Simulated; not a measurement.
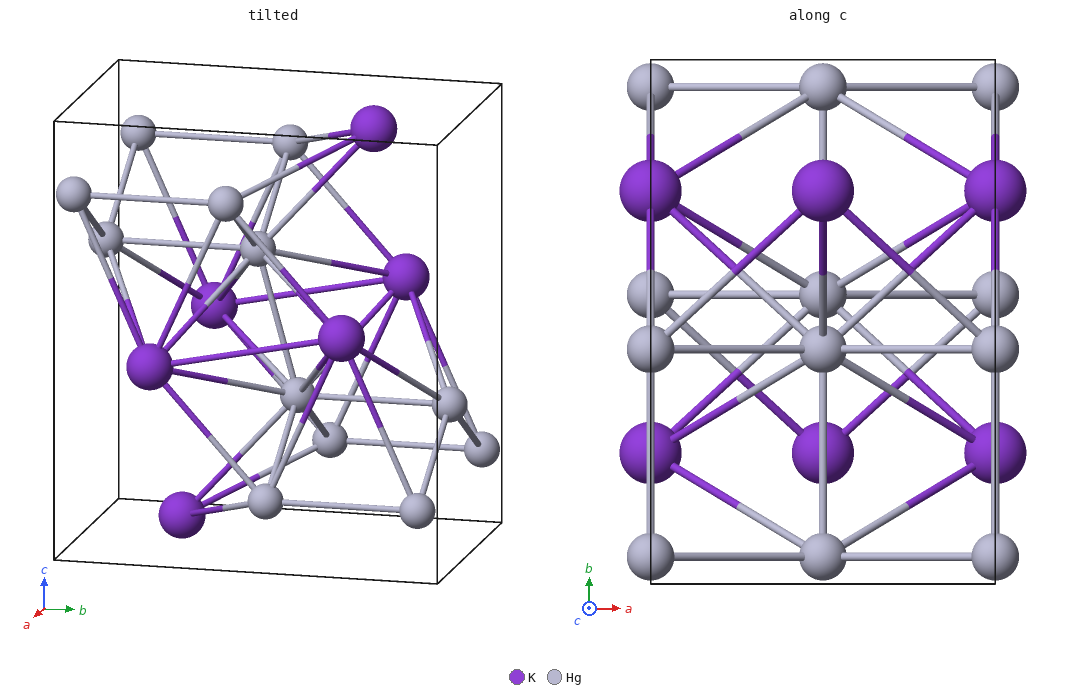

An orthographic ball-and-stick view of the structure, slightly off an axis and along the c axis. The wireframe shows the conventional unit cell. Cell: a = 5.38 Å, b = 8.18 Å, c = 9.35 Å, α = 90.00°, β = 90.00°, γ = 90.00°.

The initial geometry was a structure as deposited in the Crystallography Open Database. Earlier steps of the study may have refined or changed the cell and positions. A calculation with the program used it as input.

Q: Describe the crystal.

A: The formula is KHg2. It is body-centred orthorhombic, space group Imma (No. 74). Cell content: 4 K, 8 Hg, that is 4 formula units. Numbers of contacts at bonding distance: K 14 and Hg 10.

The calculation used DFT PBE, scalar-relativistic, plane waves, PAW, with E_cut = 420 eV, k-points about 0.17 Å⁻¹ apart, Gaussian smearing of 0.1 eV, no spin polarisation.

Q: Does it come out as a metal, or with a gap?

A: No gap: in this calculation bands cross the Fermi level.

Q: State the Bader charges by element.

A: K +0.75 e; Hg -0.37 e.

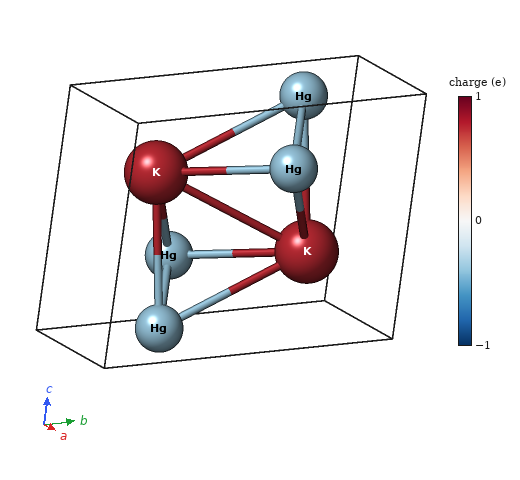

The atoms coloured by those charges. The run's cell of 6 atoms is drawn in a reduced setting, so axes and origin can differ from the first picture.

Q: Is the structure relaxed at this level of theory?

A: Yes. All forces vanish to within 0.01 eV/Å. The pressure is 0.0 GPa, close to zero.

Timing: the PBE single point behind this (6 atoms in its input) needed 4.6 min on one thread of Arm Neoverse V2. Command: `dft run input.yaml --threads 1 --pin off --max-ram 2560MiB --backend cpu --events-out ev --progress --plain --runs-dir out`. The host was shared, so the time is rough. The program was a development build.
